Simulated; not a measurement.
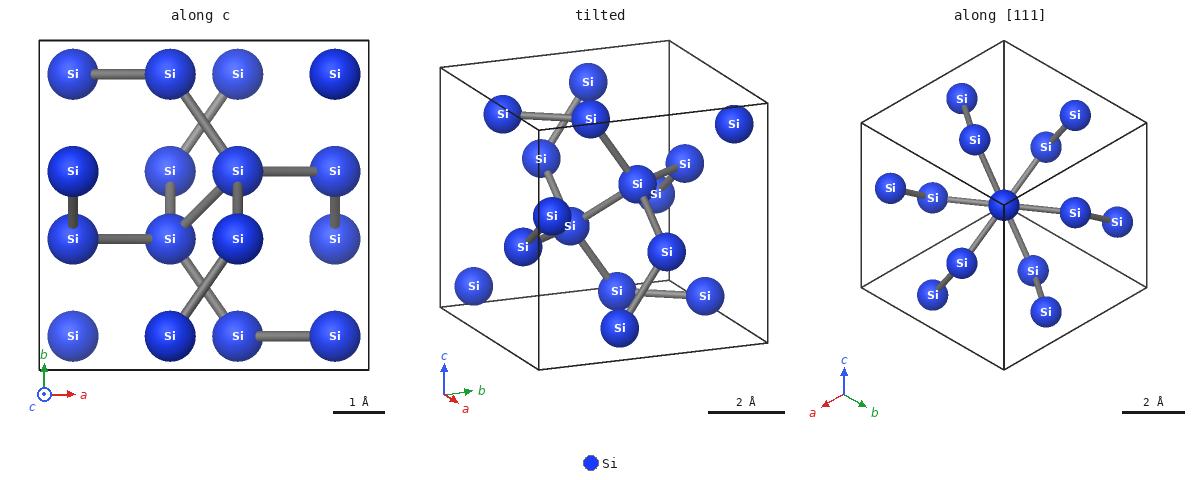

A ball-and-stick rendering, viewed along the c axis, slightly off an axis and along [111]. Lines trace the edges of the conventional unit cell.

Cell parameters: a = 6.56 Å, b = 6.56 Å, c = 6.56 Å, α = 90.00°, β = 90.00°, γ = 90.00°.

> How many atoms does the box hold, once sharing is allowed for?

16 (silicon), counting shared atoms by their share.

> Give the crystal system and centring.

Body-centred cubic.

> Describe the connectivity.

The bonds build a three-dimensional framework.

Origin of the cell: a structure as deposited in the Crystallography Open Database. Earlier steps of the study, as a rule a relaxation of our own, may have changed the cell and positions, so they can lie some per cent off the listed ones. It was run through an electronic-structure code as a DFT input.

Cost: the run behind this (8 atoms in its input, 2 SCF iterations) took 1.6 s of wall time on 4 threads of virtual AMD Turin (Zen 5), with a peak memory of 0.51 GiB. The host was shared, and the program was a development build.
